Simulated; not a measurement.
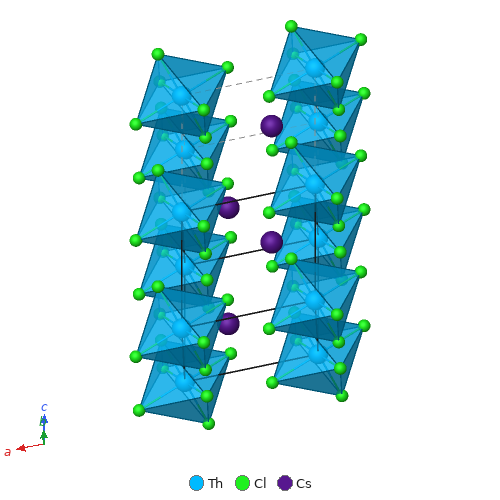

Polyhedra are drawn about Th (bonds: Cl–Th below 3 Å); other atoms are plain spheres.

Cs₂ThCl₆ (space group P-3m1, No. 164). Coordinates: the geometry relaxed with the program, DFT, PAW plane waves, r2scan.

Sharing among the drawn polyhedra:

| site | polyhedron | corner-sharing neighbours | edge-sharing | face-sharing | bond (Å) |
| --- | --- | --- | --- | --- | --- |
| Th | ThCl6 octahedron | 0 | 0 | 0 | 2.69 |

The octahedra are isolated from each other. Their corner atoms also have Cs as close neighbours (those links are not drawn).

The run behind this (9 atoms in its input) needed 82 s on 2 threads (processor not recorded). The program was a development build.
